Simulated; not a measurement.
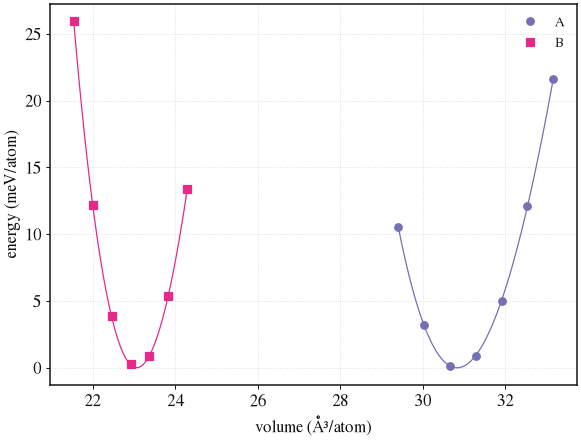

The figure compares two calculations of the energy against volume, each curve from its own zero. The first is for SnTe, space group Fm-3m (No. 225).

The cell holds 2 atoms.

Method: plane-wave DFT, no spin polarisation; energies at scaled volumes of the given cell, shape and fractions fixed, counted from the fit's minimum, third-order Birch-Murnaghan fit. Level: RPBE with D4.

k mesh 7×7×7; occupations Fermi–Dirac; smearing width 0.05 eV; potentials built-in PAW; wave cutoff 420 eV; density cutoff 1680 eV.

In the second, Te is replaced by As on all its sites, which gives SnAs in the same structure.

> Which of A and B is the second calculation, and what did the change do?

B. The equilibrium volume falls from 30.83 to 23.07 Å³/atom (−25 %) and the bulk modulus rises from 46.3 to 72.6 GPa (+57 %).

For both, limits of the calculation: the functional was run on potentials made for another functional.

V0 and the bulk modulus come from third-order Birch–Murnaghan fits.

Of two timed runs behind this (RPBE+D4 equation of state; inputs of 2 atoms), the shorter needed 8.3 s of wall time and the longer 8.8 s, on 2 threads of Arm Neoverse V1 or Intel Xeon Platinum 8259CL (Skylake/Cascade Lake). The hosts were shared with other jobs. The program was a development build.
